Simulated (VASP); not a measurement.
**Run report: NbN, geometry relaxation (part 1 of 2)**

NbN (Fm-3m, 2 atoms in the cell), computed with Kohn-Sham DFT of a periodic cell, PBE, VASP PAW PBE potentials, recommended, no spin polarisation (VASP 6.6.1).

The structure derives from an entry of the Crystallography Open Database.

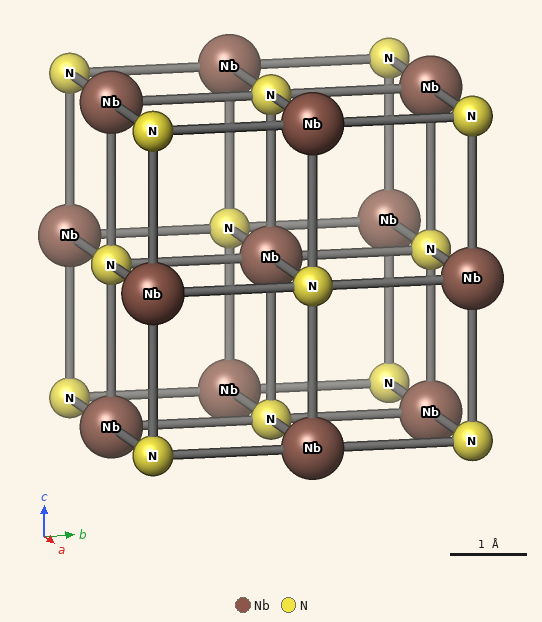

Fig. 1: The structure as given in the input (ball-and-stick view of the cell 4 times as large as that of the calculation, set on its symmetry axes, seen slightly off an axis). An atom can appear more than once, as a periodic image. Near neighbours in the periodic cell (some may lie outside the picture): Nb has 6 N at 2.19 Å; N has 6 Nb at 2.19 Å.

Key numbers

- outcome: converged
- space group (tolerance 0.01 Å): Fm-3m (225)
- electrons treated: 18
- free energy: −20.5405 eV
- gap on the k-point mesh: none (metallic)
- pressure: −0.13 GPa
- final volume: 21.56 Å³
- largest force (length of the vector) at the end: under 0.001 eV/Å
- final cell: a = 3.124 Å, b = 3.124 Å, c = 3.124 Å, α = 60.00°, β = 60.00°, γ = 60.00°
- hardware: 4 threads of Intel Xeon @ 2.50GHz (Skylake/Cascade Lake), 160 GiB of memory available, shared host
- wall time: 2.7 min (CPU time 11 min)
- peak memory: 0.19 GiB

INCAR
```
PREC     = Accurate       # precision mode
ENCUT    = 600            # plane-wave cutoff, eV
EDIFF    = 1E-6           # SCF threshold, eV
ISMEAR   = 1              # smearing method
SIGMA    = 0.1            # smearing width, eV
LREAL    = False          # projectors in reciprocal space
LASPH    = True           # aspherical terms in the spheres
NELM     = 60             # most SCF steps
ALGO     = Fast           # electronic algorithm
ISIF     = 3              # what is computed and relaxed
LWAVE    = False          # write WAVECAR
LCHARG   = False          # write CHGCAR
GGA      = PE             # functional
IBRION   = 2              # ionic algorithm
NSW      = 60             # ionic steps
EDIFFG   = -0.01          # ionic threshold
PSTRESS  = 0            
KPAR     = 4
```

KPOINTS
```
Automatic mesh
0
Gamma
  15 15 15
```

POSCAR
```
NbN
1.0
    0.0000000000      2.1945000000      2.1945000000
    2.1945000000      0.0000000000      2.1945000000
    2.1945000000      2.1945000000      0.0000000000
Nb N
1 1
Direct
    0.5000000000      0.5000000000      0.5000000000
    0.0000000000      0.0000000000      0.0000000000
```

Launched with:
```bash
cat potpaw_PBE.64/Nb_sv/POTCAR potpaw_PBE.64/N/POTCAR > POTCAR
mpirun -np 4 vasp_std > vasp.out
```

OSZICAR
```
N       E                     dE             d eps       ncg     rms          rms(c)
DAV:   1     0.178427181157E+03    0.17843E+03   -0.11319E+04  3128   0.163E+03
DAV:   2    -0.101530281297E+02   -0.18858E+03   -0.18158E+03  3556   0.532E+02
DAV:   3    -0.234584213671E+02   -0.13305E+02   -0.12950E+02  5559   0.112E+02
DAV:   4    -0.239627546063E+02   -0.50433E+00   -0.49156E+00  3916   0.181E+01
DAV:   5    -0.239881152543E+02   -0.25361E-01   -0.25355E-01  5230   0.342E+00    0.128E+01
RMM:   6    -0.205128793942E+02    0.34752E+01   -0.10803E+01  3538   0.254E+01    0.399E+00
RMM:   7    -0.204830576869E+02    0.29822E-01   -0.10088E+00  3726   0.115E+01    0.257E+00
RMM:   8    -0.205031921144E+02   -0.20134E-01   -0.49607E-01  4038   0.561E+00    0.867E-01
RMM:   9    -0.205160867910E+02   -0.12895E-01   -0.19133E-01  4127   0.335E+00    0.594E-01
RMM:  10    -0.205237854281E+02   -0.76986E-02   -0.76081E-02  4133   0.216E+00    0.619E-01
RMM:  11    -0.205264148288E+02   -0.26294E-02   -0.52490E-02  4111   0.171E+00    0.264E-01
RMM:  12    -0.205290748931E+02   -0.26601E-02   -0.27919E-02  4736   0.931E-01    0.294E-01
RMM:  13    -0.205307384212E+02   -0.16635E-02   -0.17443E-02  4766   0.636E-01    0.336E-01
RMM:  14    -0.205318346962E+02   -0.10963E-02   -0.10942E-02  4711   0.483E-01    0.384E-01
RMM:  15    -0.205317626719E+02    0.72024E-04   -0.71608E-03  4385   0.494E-01    0.264E-01
RMM:  16    -0.205317175358E+02    0.45136E-04   -0.42066E-03  4383   0.502E-01    0.964E-02
RMM:  17    -0.205320065838E+02   -0.28905E-03   -0.30213E-03  4668   0.318E-01    0.104E-01
RMM:  18    -0.205321438743E+02   -0.13729E-03   -0.14559E-03  4598   0.205E-01    0.989E-02
RMM:  19    -0.205322630484E+02   -0.11917E-03   -0.12536E-03  4337   0.150E-01    0.111E-01
RMM:  20    -0.205323233881E+02   -0.60340E-04   -0.68924E-04  4603   0.156E-01    0.734E-02
RMM:  21    -0.205323878297E+02   -0.64442E-04   -0.57487E-04  4224   0.119E-01    0.927E-02
RMM:  22    -0.205324196273E+02   -0.31798E-04   -0.34031E-04  3779   0.824E-02    0.937E-02
RMM:  23    -0.205324460381E+02   -0.26411E-04   -0.27181E-04  3656   0.700E-02    0.949E-02
RMM:  24    -0.205324356022E+02    0.10436E-04   -0.15726E-04  4169   0.813E-02    0.672E-02
RMM:  25    -0.205324377403E+02   -0.21381E-05   -0.13623E-04  4143   0.687E-02    0.529E-02
RMM:  26    -0.205324381077E+02   -0.36742E-06   -0.67932E-05  4155   0.573E-02    0.366E-02
RMM:  27    -0.205324414754E+02   -0.33677E-05   -0.56594E-05  3801   0.506E-02    0.235E-02
RMM:  28    -0.205324442501E+02   -0.27747E-05   -0.32708E-05  3246   0.398E-02    0.158E-02
RMM:  29    -0.205324465221E+02   -0.22720E-05   -0.24135E-05  2745   0.290E-02    0.135E-02
RMM:  30    -0.205324481192E+02   -0.15971E-05   -0.15473E-05  2647   0.275E-02    0.907E-03
RMM:  31    -0.205324496620E+02   -0.15428E-05   -0.11977E-05  2569   0.248E-02    0.264E-03
RMM:  32    -0.205324504770E+02   -0.81501E-06   -0.80333E-06  2456   0.200E-02
   1 F= -.20532450E+02 E0= -.20532385E+02  d E =-.205325E+02
       N       E                     dE             d eps       ncg     rms          rms(c)
DAV:   1    -0.209494362905E+02   -0.41699E+00   -0.15908E+01  3745   0.594E+01    0.487E+00
RMM:   2    -0.205560711470E+02    0.39337E+00   -0.92665E-01  3174   0.142E+01    0.189E+00
RMM:   3    -0.204892959011E+02    0.66775E-01   -0.66749E-01  3383   0.816E+00    0.704E-01
RMM:   4    -0.205009195398E+02   -0.11624E-01   -0.12638E-01  4083   0.372E+00    0.349E-01
RMM:   5    -0.205034106592E+02   -0.24911E-02   -0.25009E-02  4132   0.140E+00    0.151E-01
RMM:   6    -0.205056540414E+02   -0.22434E-02   -0.10580E-02  4482   0.741E-01    0.125E-01
RMM:   7    -0.205070892197E+02   -0.14352E-02   -0.49527E-03  4501   0.483E-01    0.718E-02
RMM:   8    -0.205076698520E+02   -0.58063E-03   -0.41324E-03  4433   0.404E-01    0.219E-02
RMM:   9    -0.205078908523E+02   -0.22100E-03   -0.22771E-03  4540   0.289E-01    0.274E-02
RMM:  10    -0.205080417659E+02   -0.15091E-03   -0.15115E-03  4609   0.201E-01    0.467E-02
RMM:  11    -0.205081283340E+02   -0.86568E-04   -0.90261E-04  4112   0.154E-01    0.599E-02
RMM:  12    -0.205081838790E+02   -0.55545E-04   -0.59711E-04  3987   0.126E-01    0.567E-02
RMM:  13    -0.205082276449E+02   -0.43766E-04   -0.41456E-04  4040   0.111E-01    0.503E-02
RMM:  14    -0.205082466462E+02   -0.19001E-04   -0.25353E-04  3917   0.930E-02    0.423E-02
RMM:  15    -0.205082586231E+02   -0.11977E-04   -0.16969E-04  3940   0.828E-02    0.349E-02
RMM:  16    -0.205082630638E+02   -0.44407E-05   -0.11156E-04  4285   0.814E-02    0.113E-02
RMM:  17    -0.205082696197E+02   -0.65559E-05   -0.77273E-05  3759   0.641E-02    0.532E-03
RMM:  18    -0.205082739022E+02   -0.42825E-05   -0.50389E-05  3367   0.487E-02    0.139E-03
RMM:  19    -0.205082773961E+02   -0.34939E-05   -0.35990E-05  3175   0.403E-02    0.134E-03
RMM:  20    -0.205082797543E+02   -0.23583E-05   -0.24900E-05  2980   0.317E-02    0.997E-04
RMM:  21    -0.205082814963E+02   -0.17419E-05   -0.18065E-05  2918   0.279E-02    0.180E-03
RMM:  22    -0.205082827708E+02   -0.12745E-05   -0.13323E-05  2793   0.232E-02    0.180E-03
RMM:  23    -0.205082836379E+02   -0.86715E-06   -0.86349E-06  2683   0.202E-02
   2 F= -.20508284E+02 E0= -.20508176E+02  d E =0.241668E-01
       N       E                     dE             d eps       ncg     rms          rms(c)
DAV:   1    -0.207495718871E+02   -0.24129E+00   -0.72453E+00  3415   0.397E+01    0.368E+00
RMM:   2    -0.205604401566E+02    0.18913E+00   -0.39327E-01  3135   0.923E+00    0.132E+00
RMM:   3    -0.205282494300E+02    0.32191E-01   -0.33554E-01  3613   0.575E+00    0.618E-01
RMM:   4    -0.205350624945E+02   -0.68131E-02   -0.61143E-02  4055   0.254E+00    0.228E-01
RMM:   5    -0.205374825567E+02   -0.24201E-02   -0.15876E-02  4181   0.967E-01    0.158E-01
RMM:   6    -0.205386398144E+02   -0.11573E-02   -0.50440E-03  4232   0.542E-01    0.982E-02
RMM:   7    -0.205396450396E+02   -0.10052E-02   -0.50123E-03  4021   0.557E-01    0.166E-01
RMM:   8    -0.205400221222E+02   -0.37708E-03   -0.30034E-03  4017   0.462E-01    0.350E-02
RMM:   9    -0.205402403821E+02   -0.21826E-03   -0.23754E-03  4587   0.272E-01    0.168E-02
RMM:  10    -0.205403376142E+02   -0.97232E-04   -0.96747E-04  4502   0.167E-01    0.263E-02
RMM:  11    -0.205404185166E+02   -0.80902E-04   -0.82896E-04  3986   0.122E-01    0.415E-02
RMM:  12    -0.205404661953E+02   -0.47679E-04   -0.44903E-04  4255   0.107E-01    0.614E-02
RMM:  13    -0.205405011460E+02   -0.34951E-04   -0.34355E-04  3843   0.856E-02    0.693E-02
RMM:  14    -0.205405134658E+02   -0.12320E-04   -0.18771E-04  3911   0.762E-02    0.693E-02
RMM:  15    -0.205405294124E+02   -0.15947E-04   -0.15923E-04  3869   0.593E-02    0.702E-02
RMM:  16    -0.205405377013E+02   -0.82889E-05   -0.79804E-05  3340   0.456E-02    0.738E-02
RMM:  17    -0.205405415025E+02   -0.38012E-05   -0.61933E-05  3269   0.367E-02    0.747E-02
RMM:  18    -0.205405455831E+02   -0.40805E-05   -0.36118E-05  3114   0.318E-02    0.743E-02
RMM:  19    -0.205405479416E+02   -0.23585E-05   -0.26760E-05  2966   0.260E-02    0.751E-02
RMM:  20    -0.205405534792E+02   -0.55376E-05   -0.22739E-05  3048   0.310E-02    0.882E-02
RMM:  21    -0.205405528603E+02    0.61887E-06   -0.11699E-05  2663   0.209E-02    0.872E-02
RMM:  22    -0.205405405332E+02    0.12327E-04   -0.16157E-05  3669   0.542E-02    0.534E-02
RMM:  23    -0.205405395596E+02    0.97367E-06   -0.19930E-05  4094   0.569E-02    0.232E-02
RMM:  24    -0.205405423743E+02   -0.28148E-05   -0.71772E-06  3261   0.380E-02    0.867E-03
RMM:  25    -0.205405473313E+02   -0.49570E-05   -0.66677E-06  3232   0.344E-02    0.150E-02
RMM:  26    -0.205405467869E+02    0.54438E-06   -0.15893E-06  2138   0.200E-02
   3 F= -.20540547E+02 E0= -.20540468E+02  d E =-.809631E-02
```

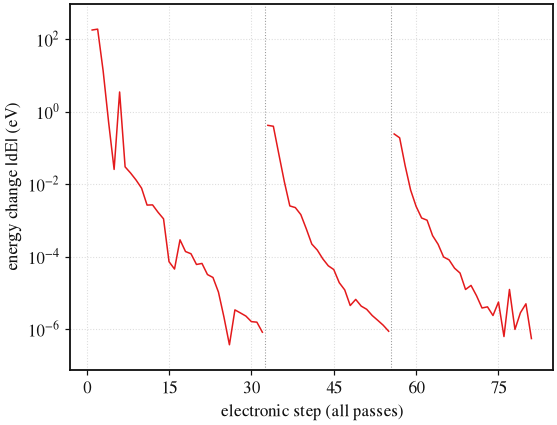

Fig. 2: Convergence of the self-consistent field: energy change |dE| against the electronic step. Each stretch between dotted lines is the SCF of one geometry step of a relaxation. The 3 ionic steps take 23 to 32 electronic steps each. The density is held fixed in the first few steps, and dE rises again when its update begins.

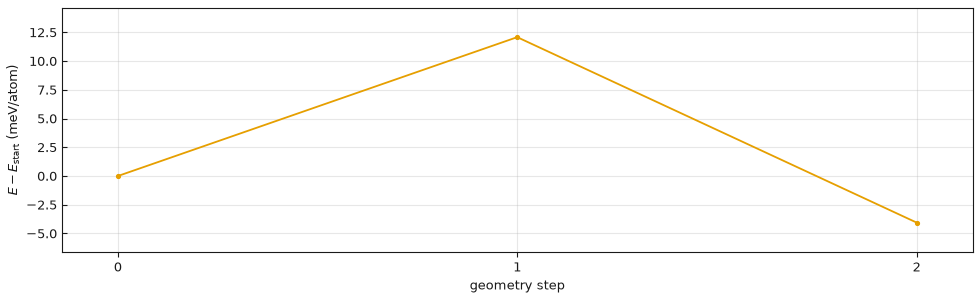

Fig. 3: Progress of the relaxation, step by step (steps are counted from 0).

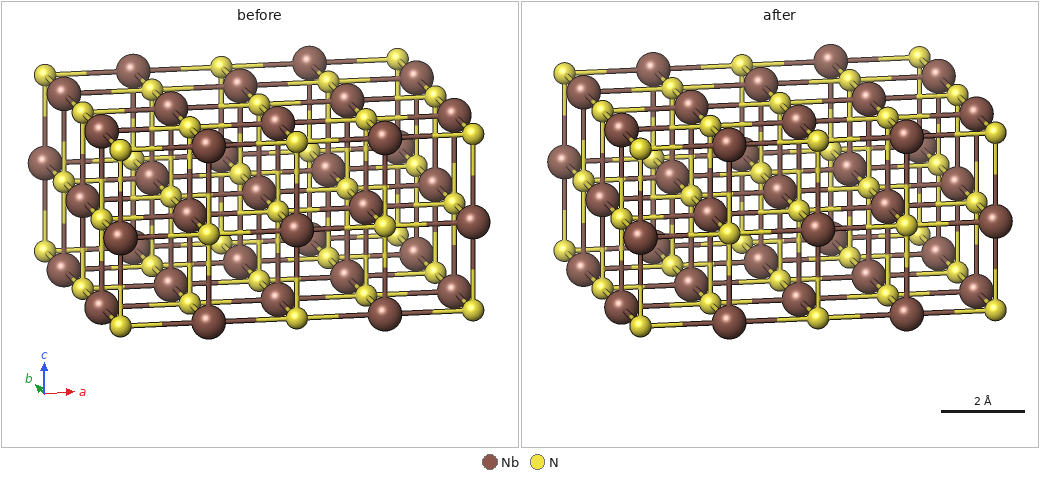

Fig. 4: Before (left) and after (right) the relaxation, at one scale (ball-and-stick view of the cell 4 times as large as that of the calculation, set on its symmetry axes, repeated 2 × 2 × 1, seen slightly off an axis). The atoms keep their places relative to the cell (all moves are under 0.005 Å). The volume changes by +2.0 %, with a = b = c 4.389 → 4.418 Å (+0.7 %). Distances before and after: Nb1–N2 2.195 → 2.209 Å. The space group stays Fm-3m (No. 225). Over 2 geometry steps the energy falls by 4.0 meV per atom. All forces vanish by symmetry, so only the cell relaxes. (Atoms are counted from 1 in the order of the input.)

Parts of OUTCAR
```
PREC = Accurate
   ENCUT = 600
   EDIFF = 1E-6
   ISMEAR = 1
   LREAL = False
   LASPH = True
   NELM = 60
   ISIF = 3
   GGA = PE
   IBRION = 2
   NSW = 60
   EDIFFG = -0.01
   PSTRESS = 0

 ion  position               nearest neighbor table
   1  0.500  0.500  0.500-   2 2.19   2 2.19   2 2.19   2 2.19   2 2.19   2 2.19
   2  0.000  0.000  0.000-   1 2.19   1 2.19   1 2.19   1 2.19   1 2.19   1 2.19

  LATTYP: Found a face centered cubic cell.
 ALAT       =     4.3890000000

  Lattice vectors:

 A1 = (   0.0000000000,   2.1945000000,   2.1945000000)
 A2 = (   2.1945000000,   0.0000000000,   2.1945000000)
 A3 = (   2.1945000000,   2.1945000000,   0.0000000000)

Analysis of symmetry for initial positions (statically):
=====================================================================
 Subroutine PRICEL returns:
 Original cell was already a primitive cell.

 Routine SETGRP: Setting up the symmetry group for a
 face centered cubic supercell.

 Subroutine GETGRP returns: Found 48 space group operations
 (whereof 48 operations were pure point group operations)
 out of a pool of 48 trial point group operations.

The static configuration has the point symmetry O_h .

Analysis of symmetry for dynamics (positions and initial velocities):
=====================================================================
 Subroutine PRICEL returns:
 Original cell was already a primitive cell.

 Routine SETGRP: Setting up the symmetry group for a
 face centered cubic supercell.

 Subroutine GETGRP returns: Found 48 space group operations
 (whereof 48 operations were pure point group operations)
 out of a pool of 48 trial point group operations.

The dynamic configuration has the point symmetry O_h .

 Subroutine INISYM returns: Found 48 space group operations
 (whereof 48 operations are pure point group operations),
 and found     1 'primitive' translations

----------------------------------------------------------------------------------------

                                     Primitive cell

  volume of cell :      21.1367

  direct lattice vectors                    reciprocal lattice vectors
     0.000000000  2.194500000  2.194500000    -0.227842333  0.227842333  0.227842333
     2.194500000  0.000000000  2.194500000     0.227842333 -0.227842333  0.227842333
     2.194500000  2.194500000  0.000000000     0.227842333  0.227842333 -0.227842333

  length of vectors
     3.103491663  3.103491663  3.103491663     0.394634497  0.394634497  0.394634497

  position of ions in fractional coordinates (direct lattice)
     0.500000000  0.500000000  0.500000000
     0.000000000  0.000000000  0.000000000

  ion indices of the primitive-cell ions
   primitive index   ion index
                 1           1
                 2           2

----------------------------------------------------------------------------------------

 KPOINTS: Automatic mesh

Automatic generation of k-mesh.
 Grid dimensions read from file:
 generate k-points for:   15   15   15

 Generating k-lattice:

  Cartesian coordinates                     Fractional coordinates (reciprocal lattice)
    -0.015189489  0.015189489  0.015189489     0.066666667  0.000000000  0.000000000
     0.015189489 -0.015189489  0.015189489     0.000000000  0.066666667  0.000000000
     0.015189489  0.015189489 -0.015189489     0.000000000  0.000000000  0.066666667

  Length of vectors
     0.026308966  0.026308966  0.026308966

  Shift w.r.t. Gamma in fractional coordinates (k-lattice)
     0.000000000  0.000000000  0.000000000

 Subroutine IBZKPT returns following result:
 ===========================================

 Found    120 irreducible k-points:
```
